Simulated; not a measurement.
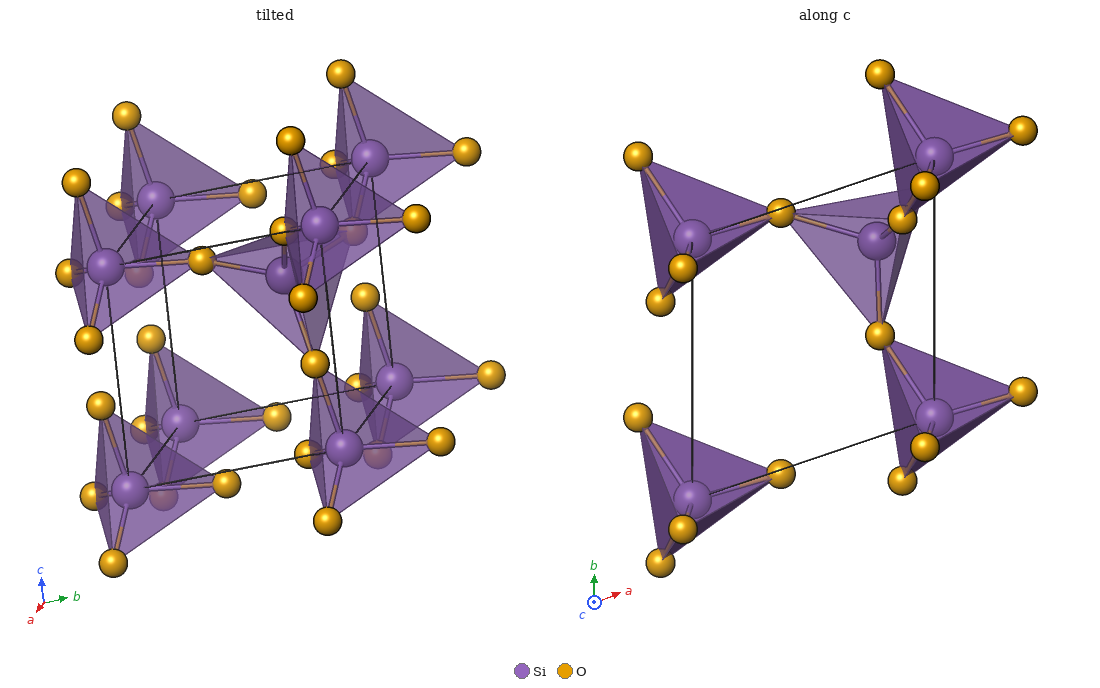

Polyhedral representation of a periodic structure, projected slightly off an axis and along the c axis. Thin lines show the unit cell, with boundary atoms drawn in all their periodic places. Some neighbours outside the box are added.

SiO2, a = 4.83 Å, b = 4.99 Å, c = 5.06 Å, α = 61.00°, β = 62.33°, γ = 61.69°.

All computed values are from DFT PBE, scalar-relativistic, plane waves, PAW. Settings: a cutoff energy of 420 eV, k-points about 0.30 Å⁻¹ apart, Gaussian smearing of 0.05 eV, no spin polarisation.

Q: What is the band gap, if any?

A: An insulator at this level, with a gap of 5.78 eV on the k-mesh (the true edges may lie between mesh points, so the gap can be somewhat smaller).

Q: How far is the cell from zero pressure?

A: The computed pressure is 7.7 GPa (compressed: it would expand). The stress isn't hydrostatic: its largest component is 15.9 GPa in size.

The cell started as a structure as deposited in the Crystallography Open Database. The cell was then strained or its atoms displaced on purpose. A calculation with the program used it as input.

At this level of theory the run's own cell isn't at rest (compressed, at 8 GPa and forces up to 5.8 eV/Å), so its distances can differ from those at equilibrium, the more so the softer the solid.

Run time: the PBE single point behind this (6 atoms in its input) took 24 s on one thread of Arm Neoverse V2, with a peak memory of 0.43 GiB. The command was `dft run input.yaml --threads 1 --pin off --max-ram 2560MiB --backend cpu --events-out ev --progress --plain --runs-dir out`. The host was shared with other jobs. The program was a development build.
